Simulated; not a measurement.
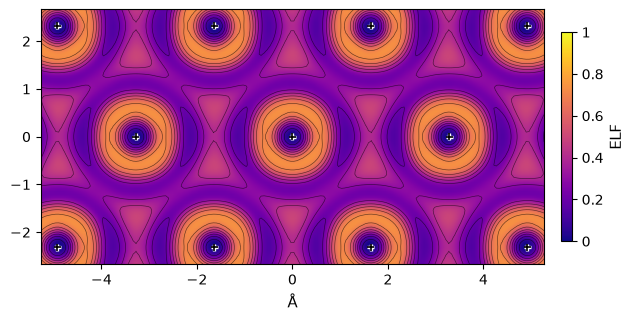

The ELF on a plane through atoms (crosses mark nuclei in the plane).

Level of theory: DFT PBEsol, scalar-relativistic, plane waves, PAW.

Candidates:
A. Ge, a = 5.68 Å, b = 5.68 Å, c = 5.68 Å, α = 90.00°, β = 90.00°, γ = 90.00°. Space group Fd-3m.
B. Ta, a = 3.28 Å, b = 3.28 Å, c = 3.28 Å, α = 90.00°, β = 90.00°, γ = 90.00°. Space group Im-3m; a cell that goes back to a database of computed crystals (as listed there, or changed since), not necessarily the ambient phase; computed without spin polarisation.

Question: Which candidate gave the map?

Answer: Candidate B: Ta on the (110) plane of the conventional cell, which holds Ta. Ta–Ta (2.84 Å): the ELF is about 0.30 at the midpoint; no localised pair shows between them.

Of two timed runs behind this, the shorter took 17 s of wall time and the longer 33 s, on one thread of Arm Neoverse V2 or Intel Xeon Platinum 8259CL (Skylake/Cascade Lake). The hosts were shared, so the times are rough. The program was a development build.
